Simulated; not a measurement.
A periodic structure is given below.

```yaml
crystal:
  lattice:
    - [3.18434, 0.00000, 0.00000]
    - [-1.59217, 2.75772, 0.00000]
    - [0.00000, 0.00000, 34.70810]
  atoms:
    - { symbol: Mo, position: [0.66667, 0.33333, 0.40646] }
    - { symbol: Mo, position: [0.66667, 0.33333, 0.78061] }
    - { symbol: Mo, position: [0.33333, 0.66667, 0.21939] }
    - { symbol: Mo, position: [0.33333, 0.66667, 0.59354] }
    - { symbol: S, position: [0.33333, 0.66667, 0.45120] }
    - { symbol: S, position: [0.33333, 0.66667, 0.82533] }
    - { symbol: S, position: [0.66667, 0.33333, 0.26413] }
    - { symbol: S, position: [0.66667, 0.33333, 0.63827] }
    - { symbol: S, position: [0.33333, 0.66667, 0.36173] }
    - { symbol: S, position: [0.33333, 0.66667, 0.73587] }
    - { symbol: S, position: [0.66667, 0.33333, 0.17467] }
    - { symbol: S, position: [0.66667, 0.33333, 0.54880] }
```

Before looking at a picture, describe the arrangement of atoms.

This is MoS2. Atoms per cell: 12 (4 Mo, 8 S). Each Mo has six S in a trigonal prismatic arrangement at 2.41 Å. The S atoms are each bonded to three Mo in a trigonal pyramidal arrangement at 2.41 Å. Some metal-metal contacts may not be counted. The contacts within bonding distance build MoS2 layers parallel to (001).

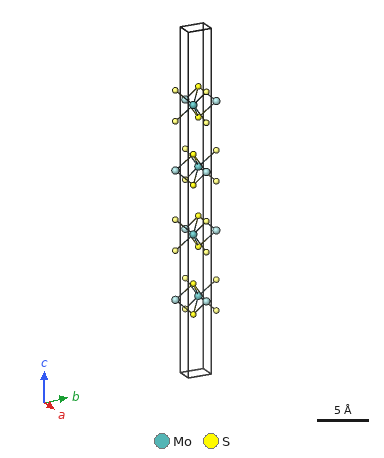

Figure: ball-and-stick view slightly off an axis. The lines enclose the simulation cell; boundary atoms appear with their images. Neighbours across the faces are drawn wherever a bond reaches them, in fainter colours.

The cell started as a structure listed in the Materials Project. Earlier steps of the study, as a rule a relaxation of our own, may have changed the cell and positions, so they can lie some per cent off the listed ones. It went into a calculation with the program.

The run behind this (12 atoms in its input, 3 SCF iterations) took 19 s on 2 threads of Intel Xeon 6975P-C (Granite Rapids), with a peak memory of 1.3 GiB. Command: `dft run input.yaml --threads 2 --pin off --max-ram 5120MiB --backend cpu --events-out ev --progress --plain --runs-dir out`. The host was shared, and the program was a development build.
